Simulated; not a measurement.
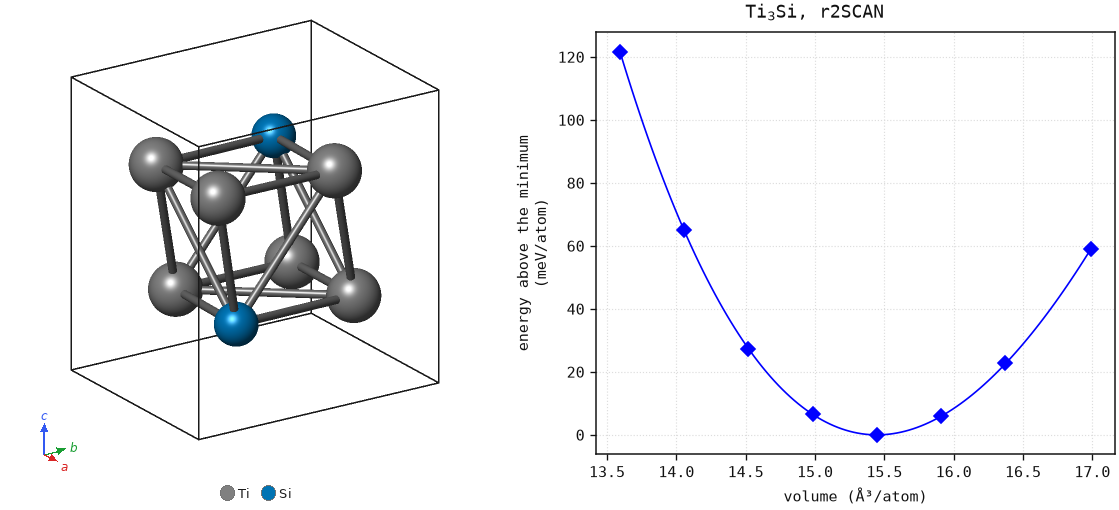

The figure shows the energy above the minimum against volume for Ti₃Si, space group P6_3/mmc (No. 194). The conventional cell is drawn beside the plot.

Structure:
```cif
data_structure
_symmetry_space_group_name_H-M 'P 1'
_symmetry_Int_Tables_number 1
_cell_length_a 5.6286
_cell_length_b 5.6286
_cell_length_c 4.5039
_cell_angle_alpha 90.000
_cell_angle_beta 90.000
_cell_angle_gamma 120.000
_cell_volume 123.57
loop_
_atom_site_label
_atom_site_type_symbol
_atom_site_fract_x
_atom_site_fract_y
_atom_site_fract_z
_atom_site_occupancy
Ti1 Ti 0.34370 0.17185 0.75000 1
Ti2 Ti 0.82815 0.17185 0.75000 1
Ti3 Ti 0.82815 0.65630 0.75000 1
Ti4 Ti 0.65630 0.82815 0.25000 1
Ti5 Ti 0.17185 0.82815 0.25000 1
Ti6 Ti 0.17185 0.34370 0.25000 1
Si1 Si 0.33333 0.66667 0.75000 1
Si2 Si 0.66667 0.33333 0.25000 1
```

Method: third-order Birch-Murnaghan fit to density functional energies at scaled volumes of the given relaxed cell, shape and atoms relaxed at each volume (as far as symmetry leaves them free); energies count from the fitted minimum; plane waves with PAW datasets, Γ-centred k mesh. Level: r2SCAN, no spin polarisation.

```
       setting     value
   wave cutoff    500 eV
        k mesh     6×6×8
   occupations  Gaussian
smearing width    0.1 eV
```

From this curve and the settings, what does the calculation give for the pressure at the same points?

The pressure falls from 23.23 GPa at volume 13.593 Å³/atom to −11.30 GPa at 16.991 Å³/atom, and changes sign near 15.45 Å³/atom.

| volume (Å³/atom) | pressure (GPa) |
| --- | --- |
| 13.593 | 23.23 |
| 14.056 | 16.16 |
| 14.520 | 9.99 |
| 14.983 | 4.63 |
| 15.446 | 0.00 |
| 15.910 | −4.00 |
| 16.373 | −7.44 |
| 16.991 | −11.30 |

Wall-clock times with 8 atoms in the input, where recorded: r2SCAN fixed-volume relaxation (7 runs), 20 to 37 s each on 2 threads of AMD EPYC 7R43 (Zen 3); r2SCAN cell relaxation, 46 s on 2 threads of Intel Xeon Platinum 8259CL (Skylake/Cascade Lake). Launch command: `dft run input.yaml --threads 2 --pin off --max-ram 5120MiB --backend cpu --events-out ev --progress --plain --runs-dir out`. The times give a sense of scale, and aren't a controlled comparison. The hosts were shared with other jobs. The program was a development build.
